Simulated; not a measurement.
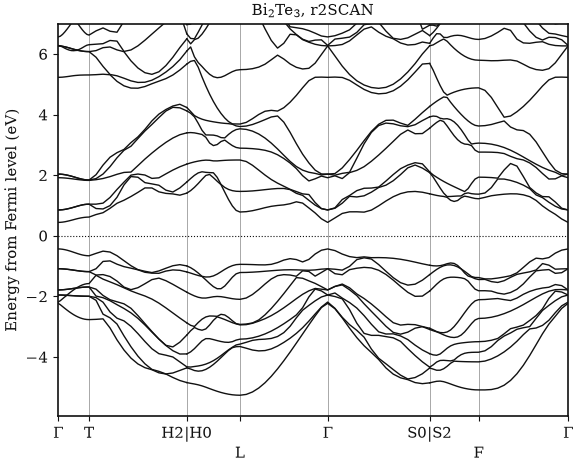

Write a caption that states what the plot shows.

Band structure of Bi₂Te₃, space group R-3m (No. 166), 5 atoms in the cell. DFT r2SCAN, scalar-relativistic, plane waves, PAW, no spin polarisation, 12×12×12 k mesh, 500 eV cutoff, Gaussian smearing of 0.02 eV. Energies are counted from the Fermi level.

A semiconductor. The gap along this path is 0.88 eV and direct: both edges lie at Γ. The top valence level at Γ is a single band, not degenerate (spin aside). The top valence band spans 1.0 eV and the lowest conduction band 1.6 eV. The direct gaps are 2.60 eV at F, 1.28 eV at T and 0.88 eV at Γ.

Spin-orbit coupling is left out, which matters for Bi and Te.

The r2SCAN single point behind this (5 atoms in its input) needed 6.9 min of wall time on 2 threads of Arm Neoverse V1, with a peak memory of 3.8 GiB. The host was shared with other jobs. The program was a development build.
